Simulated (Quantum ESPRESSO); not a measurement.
**NiSi₂: projected density-of-states run (part 2 of 3)**

NiSi₂ (3 atoms in the cell); Kohn-Sham DFT of a periodic cell, BLYP with D2, PseudoDojo 0.5 SR PBE stringent, spin-polarised (Quantum ESPRESSO 7.5); cutoff 1414.99 eV, 9×9×9 k-mesh, Gaussian smearing of 0.05 eV, collinear spins. The structure derives from an entry of the Crystallography Open Database.

Geometry of the input (Å; fractional positions):
```
-2.7030  0.0000  2.7030
0.0000  2.7030  2.7030
-2.7030  2.7030  0.0000
Ni 0.0000  0.0000  0.0000
Si 0.7500  0.7500  0.7500
Si 0.2500  0.2500  0.2500
```

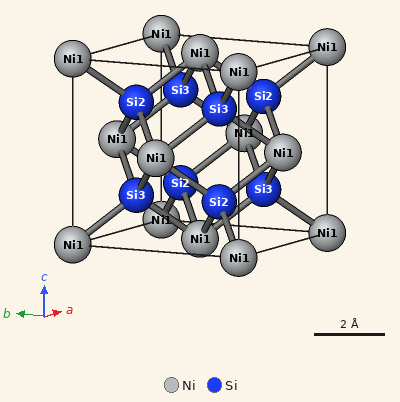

Fig. 1: The input geometry (ball-and-stick view of the cell 4 times as large as that of the calculation, set on its symmetry axes, seen at an oblique angle; atoms are numbered from 1 in the order of the input).

## The program's output, continued
```
          k =-0.2222 0.2222-0.2222 (  4789 PWs)   bands (ev):

   -90.8249 -51.1783 -51.1780 -51.1780   0.8172   7.3198   8.8837   8.8837
    10.3184  10.3184  11.7670  14.0224  14.0224  14.8053  16.5783  16.5783
    17.5889  19.1067  19.1067  19.7312  24.1294  24.1294  26.3342

          k =-0.3333 0.3333-0.3333 (  4747 PWs)   bands (ev):

   -90.8249 -51.1787 -51.1780 -51.1780   1.6971   5.9252   9.0356   9.0356
    10.3736  10.3736  10.7086  13.1729  13.1729  15.3682  16.0731  16.0731
    16.9479  20.7818  20.7818  21.3901  26.4570  26.4570  27.8434

          k =-0.4444 0.4444-0.4444 (  4775 PWs)   bands (ev):

   -90.8249 -51.1789 -51.1781 -51.1781   2.8500   4.4282   9.1094   9.1094
    10.2167  10.5382  10.5382  12.5678  12.5678  15.7488  15.8302  15.8302
    16.5176  22.6477  22.6477  23.2828  25.7177  25.7312  25.7312

          k = 0.0000 0.2222 0.0000 (  4785 PWs)   bands (ev):

   -90.8249 -51.1780 -51.1780 -51.1780   0.3364   8.3206   8.7050   8.7050
    10.2463  10.4395  13.4699  14.0290  14.0290  15.1248  16.4092  17.2416
    18.1034  18.1034  19.1075  19.1075  20.9991  22.8107  24.3082

          k =-0.1111 0.3333-0.1111 (  4788 PWs)   bands (ev):

   -90.8249 -51.1783 -51.1780 -51.1780   0.7583   7.6531   8.7852   8.8331
    10.0809  10.4680  12.2362  13.2391  13.7531  14.5969  16.7291  17.1687
    18.0804  18.6088  19.9102  20.0989  22.2614  24.3476  25.9363

          k =-0.2222 0.4444-0.2222 (  4766 PWs)   bands (ev):

   -90.8249 -51.1786 -51.1781 -51.1781   1.5259   6.4708   8.9304   8.9793
     9.9959  10.5197  10.9097  12.5818  13.0346  14.6984  16.9580  17.2219
    17.8296  18.5137  21.5190  21.8460  24.4444  26.4090  27.8999

          k =-0.3333 0.5556-0.3333 (  4774 PWs)   bands (ev):

   -90.8249 -51.1789 -51.1781 -51.1781   2.5986   5.0221   8.9849   9.0770
     9.9760  10.3828  10.5948  12.1608  12.2720  14.8099  16.5794  17.3190
    17.4228  20.0833  23.2067  23.6974  25.4473  25.4486  27.5147

          k = 0.5556-0.3333 0.5556 (  4778 PWs)   bands (ev):

   -90.8249 -51.1789 -51.1782 -51.1781   3.3694   4.1360   8.8682   9.1910
     9.9296  10.4580  10.5634  11.8002  12.3070  14.9909  16.2037  16.9313
    17.7642  22.0919  22.4740  22.9924  26.1039  26.2423  26.4510

          k = 0.4444-0.2222 0.4444 (  4757 PWs)   bands (ev):

   -90.8249 -51.1788 -51.1782 -51.1781   2.2121   5.5037   8.7466   9.2318
    10.1814  10.3196  10.5748  11.8836  13.0412  15.3538  16.0432  16.4315
    18.3079  20.5159  20.8671  23.7097  24.8393  26.4988  28.3906

          k = 0.3333-0.1111 0.3333 (  4782 PWs)   bands (ev):

   -90.8249 -51.1785 -51.1781 -51.1780   1.2329   6.8725   8.6821   9.1016
    10.1091  10.4619  11.2600  12.3174  14.1232  15.6467  16.0037  16.1570
    18.8615  18.8703  19.3885  21.9009  23.4198  26.3309  27.3104

          k = 0.2222-0.0000 0.2222 (  4791 PWs)   bands (ev):

   -90.8249 -51.1782 -51.1780 -51.1779   0.5778   7.8494   8.6830   8.8852
    10.2267  10.4101  12.7484  12.8729  15.0461  15.3639  15.8206  16.9541
    17.9763  18.4104  18.8977  19.9361  21.9953  24.0111  25.3201

          k = 0.0000 0.4444 0.0000 (  4793 PWs)   bands (ev):

   -90.8249 -51.1783 -51.1781 -51.1781   1.0578   7.5968   8.8070   8.8070
     9.6989  10.5566  12.4818  12.4818  12.7328  13.4709  16.2286  18.2778
    19.4791  19.4791  21.1342  21.1342  21.1835  24.6163  26.7358

          k =-0.1111 0.5556-0.1111 (  4760 PWs)   bands (ev):

   -90.8249 -51.1786 -51.1782 -51.1781   1.7043   6.9306   8.8607   8.9275
     9.3052  10.6198  11.0627  11.8707  12.1913  13.8680  16.4068  18.9176
    19.0620  19.5515  22.5365  22.7772  22.7947  25.9212  27.8941

          k =-0.2222 0.6667-0.2222 (  4772 PWs)   bands (ev):

   -90.8249 -51.1788 -51.1783 -51.1782   2.6654   5.7766   8.4997   9.1062
     9.2115  10.3785  10.6282  11.5159  11.7068  14.2240  17.5703  18.0194
    19.0957  19.5788  23.9548  24.6594  25.0091  25.3510  26.3331

          k = 0.6667-0.2222 0.6667 (  4777 PWs)   bands (ev):

   -90.8249 -51.1788 -51.1784 -51.1782   3.8112   4.4704   8.0610   9.2796
     9.3051  10.3607  10.4709  11.3048  11.7056  14.4664  17.3464  18.4586
    19.3813  20.2006  22.7179  22.9980  26.6847  27.0502  27.9892

          k = 0.5556-0.1111 0.5556 (  4772 PWs)   bands (ev):

   -90.8249 -51.1788 -51.1784 -51.1781   3.0472   5.2369   7.9148   9.4897
     9.6302   9.9712  10.7144  11.0744  12.3429  14.7932  16.8686  17.8150
    20.4127  20.8340  20.9862  21.8944  25.5872  26.9863  28.8029

          k = 0.4444 0.0000 0.4444 (  4758 PWs)   bands (ev):

   -90.8249 -51.1786 -51.1783 -51.1780   1.9898   6.2650   8.2145   9.3994
     9.8955  10.3587  10.6204  11.3794  13.2367  15.3202  16.4393  16.8650
    19.4289  19.7933  20.4113  22.9626  24.5042  25.3550  28.7847

          k = 0.0000 0.6667 0.0000 (  4760 PWs)   bands (ev):

   -90.8249 -51.1787 -51.1782 -51.1782   2.2220   6.9537   8.3085   9.0249
     9.0249  10.6928  11.0825  11.2653  11.2653  13.4813  15.7242  20.6587
    20.6587  20.7157  21.4401  24.1181  24.1181  26.0514  27.5811

          k =-0.1111 0.7778-0.1111 (  4772 PWs)   bands (ev):

   -90.8249 -51.1788 -51.1783 -51.1783   3.0431   6.4183   7.4224   9.0584
     9.2025  10.4002  10.6291  10.9616  11.1722  13.7401  16.0236  19.8070
    20.7880  21.7044  23.2249  25.2997  25.3499  26.1299  26.5410

          k = 0.7778-0.1111 0.7778 (  4768 PWs)   bands (ev):

   -90.8249 -51.1788 -51.1785 -51.1783   4.0546   5.3807   6.8441   8.9400
     9.4215  10.2615  10.3923  11.0736  11.1883  14.0881  17.2767  18.7787
    20.2725  22.2819  23.3900  23.4144  25.9173  27.1997  28.1192

          k = 0.6667-0.0000 0.6667 (  4778 PWs)   bands (ev):

   -90.8249 -51.1787 -51.1786 -51.1782   4.1437   4.9021   6.9698   9.1171
     9.6156   9.9368  10.6250  10.9466  11.6670  14.3921  17.8325  19.2599
    19.2921  21.7214  21.8379  22.2365  25.6833  28.2629  28.7498

          k = 0.0000 0.8889 0.0000 (  4788 PWs)   bands (ev):

   -90.8249 -51.1789 -51.1783 -51.1783   3.6575   6.4054   6.5971   9.3483
     9.3483  10.4313  10.4313  10.5269  10.7836  13.4899  15.5214  21.6456
    21.9077  21.9077  23.0791  25.3387  25.3387  27.6104  27.7365

          k = 0.8889 0.0000 0.8889 (  4788 PWs)   bands (ev):

   -90.8249 -51.1789 -51.1784 -51.1783   4.1578   6.0195   6.2584   9.0898
     9.4580  10.2407  10.3143  10.7743  10.8908  13.7131  15.9099  20.2741
    21.6782  23.4573  23.8443  24.2625  24.4324  27.9907  28.5024

          k =-0.2222 0.4444 0.0000 (  4772 PWs)   bands (ev):

   -90.8249 -51.1785 -51.1781 -51.1780   1.2933   7.0921   8.6296   9.0719
     9.8265  10.5381  11.4289  11.9495  13.3881  14.5789  16.8414  17.5801
    17.6501  19.7365  20.5794  22.2539  22.4757  25.9576  27.3293

          k =-0.3333 0.5556-0.1111 (  4767 PWs)   bands (ev):

   -90.8249 -51.1787 -51.1783 -51.1781   2.1610   6.0825   8.4771   9.2602
     9.6118  10.4022  10.6444  11.4609  12.5973  15.0201  16.3975  18.1611
    18.2882  19.7414  21.8128  23.6600  24.5170  25.6236  27.9995

          k = 0.5556-0.3333 0.7778 (  4776 PWs)   bands (ev):

   -90.8249 -51.1788 -51.1783 -51.1781   3.2983   4.7564   8.4835   8.9973
     9.6030  10.2981  10.5881  11.3100  12.0071  15.1374  16.0724  18.6572
    19.1969  19.9766  22.1035  23.6343  26.0816  26.8746  27.0276

          k =-0.2222 0.6667 0.0000 (  4770 PWs)   bands (ev):

   -90.8249 -51.1787 -51.1783 -51.1782   2.4462   6.4512   8.3750   8.7212
     9.3112  10.4387  10.7243  11.1270  11.8507  14.1868  16.5100  18.2702
    20.1491  20.8610  22.8085  23.6489  25.0955  25.5330  27.4989

          k = 0.6667-0.2222 0.8889 (  4775 PWs)   bands (ev):

   -90.8249 -51.1788 -51.1784 -51.1782   3.4659   5.5419   7.7717   8.3095
     9.6080  10.2504  10.5813  10.9514  11.5926  14.6773  17.1962  17.8299
    20.7272  21.0193  22.3589  25.0139  25.2855  26.1418  27.4546

          k = 0.5556-0.1111 0.7778 (  4785 PWs)   bands (ev):

   -90.8249 -51.1787 -51.1785 -51.1782   4.2428   4.7011   7.4384   8.3987
     9.7615  10.1616  10.5166  10.9650  11.6308  15.0726  16.6940  19.4745
    20.0353  20.4573  21.5822  24.0796  26.3777  26.9431  27.6109

          k = 0.4444 0.0000 0.6667 (  4778 PWs)   bands (ev):

   -90.8249 -51.1787 -51.1785 -51.1782   3.1054   5.5941   7.7331   8.8642
     9.6808  10.0492  10.7947  10.8788  12.0479  15.5889  15.9515  18.8604
    19.3234  21.4214  21.6038  22.7393  24.7899  27.1541  28.2926

          k = 0.7778-0.1111 1.0000 (  4780 PWs)   bands (ev):

   -90.8249 -51.1789 -51.1784 -51.1783   3.8596   6.0987   6.6127   8.5399
     9.6499  10.2628  10.4337  10.7402  11.1999  14.0437  16.2855  19.1159
    21.9684  22.8081  22.9063  24.0758  25.6548  27.0391  27.9367

          k = 0.6667-0.0000 0.8889 (  4776 PWs)   bands (ev):

   -90.8249 -51.1788 -51.1785 -51.1783   4.5319   5.3283   6.5095   8.1860
     9.8862  10.1527  10.3813  10.8067  11.3622  14.5799  17.4675  17.9799
    21.2997  21.5457  23.0458  24.8527  25.5397  26.6831  27.6727

          k = 0.5556-0.1111 1.0000 (  4769 PWs)   bands (ev):

   -90.8249 -51.1787 -51.1786 -51.1783   4.4454   5.2325   7.1423   7.4774
     9.9925  10.1666  10.4245  10.7678  11.5114  15.6520  16.4950  18.3991
    20.0346  21.8716  22.6640  25.1608  26.0136  26.3277  27.0469

 ------ SPIN DOWN ----------

          k = 0.0000 0.0000 0.0000 (  4693 PWs)   bands (ev):

   -90.8249 -51.1779 -51.1779 -51.1779   0.0931   8.6777   8.6777   8.6777
    10.3939  10.3939  13.4772  15.6556  15.6556  15.6556  16.2334  16.2334
    16.2334  18.7218  18.7218  18.7218  20.9344  20.9344  23.3000

          k =-0.1111 0.1111-0.1111 (  4792 PWs)   bands (ev):

   -90.8249 -51.1780 -51.1779 -51.1779   0.2756   8.3083   8.7361   8.7361
    10.3629  10.3629  13.1714  14.4842  14.9239  14.9239  16.8651  16.8651
    17.7947  18.2892  18.2892  18.5217  22.0496  22.0496  24.1084

          k =-0.2222 0.2222-0.2222 (  4789 PWs)   bands (ev):

   -90.8249 -51.1784 -51.1780 -51.1780   0.8172   7.3198   8.8837   8.8837
    10.3184  10.3184  11.7670  14.0224  14.0224  14.8053  16.5784  16.5784
    17.5889  19.1067  19.1067  19.7313  24.1294  24.1294  26.3342

          k =-0.3333 0.3333-0.3333 (  4747 PWs)   bands (ev):

   -90.8249 -51.1787 -51.1780 -51.1780   1.6971   5.9252   9.0356   9.0356
    10.3736  10.3736  10.7086  13.1729  13.1729  15.3682  16.0731  16.0731
    16.9479  20.7818  20.7818  21.3901  26.4570  26.4570  27.8434

          k =-0.4444 0.4444-0.4444 (  4775 PWs)   bands (ev):

   -90.8249 -51.1789 -51.1781 -51.1781   2.8501   4.4282   9.1094   9.1094
    10.2167  10.5382  10.5382  12.5678  12.5678  15.7488  15.8302  15.8302
    16.5176  22.6477  22.6477  23.2828  25.7177  25.7312  25.7312

          k = 0.0000 0.2222 0.0000 (  4785 PWs)   bands (ev):

   -90.8249 -51.1780 -51.1780 -51.1780   0.3364   8.3206   8.7050   8.7050
    10.2463  10.4395  13.4699  14.0290  14.0290  15.1248  16.4092  17.2416
    18.1034  18.1034  19.1076  19.1076  20.9991  22.8107  24.3082

          k =-0.1111 0.3333-0.1111 (  4788 PWs)   bands (ev):

   -90.8249 -51.1783 -51.1780 -51.1780   0.7583   7.6531   8.7852   8.8331
    10.0809  10.4680  12.2362  13.2391  13.7531  14.5969  16.7291  17.1687
    18.0804  18.6088  19.9102  20.0990  22.2614  24.3476  25.9363

          k =-0.2222 0.4444-0.2222 (  4766 PWs)   bands (ev):

   -90.8249 -51.1786 -51.1781 -51.1781   1.5259   6.4708   8.9303   8.9793
     9.9959  10.5197  10.9097  12.5818  13.0346  14.6984  16.9580  17.2219
    17.8296  18.5138  21.5190  21.8460  24.4445  26.4091  27.9000

          k =-0.3333 0.5556-0.3333 (  4774 PWs)   bands (ev):

   -90.8249 -51.1789 -51.1781 -51.1781   2.5987   5.0221   8.9849   9.0770
     9.9760  10.3828  10.5948  12.1608  12.2720  14.8099  16.5794  17.3190
    17.4229  20.0833  23.2067  23.6974  25.4473  25.4486  27.5148

          k = 0.5556-0.3333 0.5556 (  4778 PWs)   bands (ev):

   -90.8249 -51.1789 -51.1782 -51.1781   3.3694   4.1360   8.8682   9.1910
     9.9296  10.4580  10.5633  11.8002  12.3070  14.9909  16.2037  16.9313
    17.7642  22.0919  22.4740  22.9924  26.1040  26.2423  26.4510

          k = 0.4444-0.2222 0.4444 (  4757 PWs)   bands (ev):

   -90.8249 -51.1788 -51.1782 -51.1781   2.2121   5.5037   8.7466   9.2318
    10.1814  10.3196  10.5748  11.8836  13.0412  15.3538  16.0432  16.4316
    18.3079  20.5160  20.8671  23.7097  24.8393  26.4988  28.3911

          k = 0.3333-0.1111 0.3333 (  4782 PWs)   bands (ev):

   -90.8249 -51.1785 -51.1781 -51.1780   1.2329   6.8725   8.6821   9.1016
    10.1091  10.4619  11.2599  12.3174  14.1232  15.6467  16.0038  16.1570
    18.8616  18.8704  19.3885  21.9009  23.4198  26.3309  27.3104

          k = 0.2222-0.0000 0.2222 (  4791 PWs)   bands (ev):

   -90.8249 -51.1782 -51.1780 -51.1780   0.5779   7.8494   8.6830   8.8852
    10.2267  10.4101  12.7484  12.8729  15.0461  15.3639  15.8206  16.9541
    17.9763  18.4104  18.8977  19.9361  21.9953  24.0111  25.3202

          k = 0.0000 0.4444 0.0000 (  4793 PWs)   bands (ev):

   -90.8249 -51.1784 -51.1781 -51.1781   1.0578   7.5968   8.8070   8.8070
     9.6989  10.5566  12.4818  12.4818  12.7328  13.4709  16.2286  18.2779
    19.4791  19.4791  21.1342  21.1342  21.1835  24.6164  26.7358

          k =-0.1111 0.5556-0.1111 (  4760 PWs)   bands (ev):

   -90.8249 -51.1786 -51.1782 -51.1782   1.7043   6.9306   8.8607   8.9275
     9.3052  10.6198  11.0627  11.8707  12.1913  13.8680  16.4068  18.9177
    19.0620  19.5515  22.5365  22.7773  22.7947  25.9213  27.8946

          k =-0.2222 0.6667-0.2222 (  4772 PWs)   bands (ev):

   -90.8249 -51.1788 -51.1783 -51.1782   2.6654   5.7766   8.4997   9.1062
     9.2115  10.3785  10.6282  11.5159  11.7068  14.2240  17.5704  18.0194
    19.0957  19.5788  23.9548  24.6594  25.0091  25.3510  26.3331

          k = 0.6667-0.2222 0.6667 (  4777 PWs)   bands (ev):

   -90.8249 -51.1788 -51.1784 -51.1782   3.8112   4.4704   8.0611   9.2796
     9.3051  10.3607  10.4709  11.3048  11.7056  14.4664  17.3464  18.4586
    19.3813  20.2006  22.7179  22.9980  26.6848  27.0502  27.9892

          k = 0.5556-0.1111 0.5556 (  4772 PWs)   bands (ev):

   -90.8249 -51.1788 -51.1784 -51.1781   3.0472   5.2369   7.9148   9.4897
     9.6301   9.9712  10.7144  11.0744  12.3429  14.7932  16.8686  17.8150
    20.4128  20.8340  20.9862  21.8944  25.5873  26.9863  28.8029

          k = 0.4444 0.0000 0.4444 (  4758 PWs)   bands (ev):

   -90.8249 -51.1786 -51.1783 -51.1781   1.9898   6.2651   8.2145   9.3994
     9.8955  10.3587  10.6204  11.3794  13.2367  15.3202  16.4393  16.8650
    19.4289  19.7933  20.4113  22.9626  24.5042  25.3550  28.7847

          k = 0.0000 0.6667 0.0000 (  4760 PWs)   bands (ev):

   -90.8249 -51.1787 -51.1782 -51.1782   2.2220   6.9537   8.3085   9.0249
     9.0249  10.6928  11.0825  11.2652  11.2652  13.4813  15.7243  20.6587
    20.6587  20.7157  21.4401  24.1181  24.1181  26.0514  27.5811

          k =-0.1111 0.7778-0.1111 (  4772 PWs)   bands (ev):

   -90.8249 -51.1788 -51.1783 -51.1783   3.0431   6.4183   7.4224   9.0584
     9.2025  10.4002  10.6291  10.9616  11.1722  13.7401  16.0236  19.8071
    20.7880  21.7044  23.2249  25.2997  25.3499  26.1299  26.5410

          k = 0.7778-0.1111 0.7778 (  4768 PWs)   bands (ev):

   -90.8249 -51.1788 -51.1785 -51.1783   4.0547   5.3807   6.8441   8.9400
     9.4215  10.2615  10.3923  11.0735  11.1883  14.0881  17.2767  18.7787
    20.2726  22.2820  23.3901  23.4144  25.9173  27.1997  28.1028

          k = 0.6667-0.0000 0.6667 (  4778 PWs)   bands (ev):

   -90.8249 -51.1787 -51.1786 -51.1782   4.1437   4.9021   6.9698   9.1171
     9.6156   9.9368  10.6250  10.9466  11.6670  14.3921  17.8325  19.2599
    19.2921  21.7214  21.8379  22.2365  25.6834  28.2629  28.7498

          k = 0.0000 0.8889 0.0000 (  4788 PWs)   bands (ev):

   -90.8249 -51.1789 -51.1783 -51.1783   3.6575   6.4054   6.5971   9.3483
     9.3483  10.4313  10.4313  10.5269  10.7836  13.4899  15.5214  21.6457
    21.9077  21.9077  23.0791  25.3387  25.3387  27.6105  27.7366

          k = 0.8889 0.0000 0.8889 (  4788 PWs)   bands (ev):

   -90.8249 -51.1789 -51.1784 -51.1783   4.1578   6.0195   6.2584   9.0898
     9.4580  10.2407  10.3143  10.7743  10.8908  13.7131  15.9099  20.2742
    21.6783  23.4573  23.8444  24.2625  24.4324  27.9907  28.5024

          k =-0.2222 0.4444 0.0000 (  4772 PWs)   bands (ev):

   -90.8249 -51.1785 -51.1781 -51.1780   1.2933   7.0921   8.6296   9.0719
     9.8265  10.5381  11.4289  11.9494  13.3881  14.5789  16.8414  17.5801
    17.6501  19.7365  20.5794  22.2539  22.4757  25.9576  27.3294

          k =-0.3333 0.5556-0.1111 (  4767 PWs)   bands (ev):

   -90.8249 -51.1787 -51.1783 -51.1781   2.1610   6.0825   8.4771   9.2602
     9.6118  10.4022  10.6444  11.4609  12.5973  15.0201  16.3975  18.1611
    18.2882  19.7415  21.8128  23.6600  24.5171  25.6236  27.9994

          k = 0.5556-0.3333 0.7778 (  4776 PWs)   bands (ev):

   -90.8249 -51.1789 -51.1783 -51.1782   3.2983   4.7564   8.4835   8.9973
     9.6030  10.2981  10.5881  11.3100  12.0071  15.1374  16.0724  18.6572
    19.1969  19.9766  22.1035  23.6343  26.0817  26.8746  27.0276

          k =-0.2222 0.6667 0.0000 (  4770 PWs)   bands (ev):
```

Run time: the Quantum ESPRESSO run behind this (3 atoms in its input) took 4.5 min (wall time) on one thread of Intel Xeon Platinum 8559C (Emerald Rapids). The host was shared, so the time is rough.
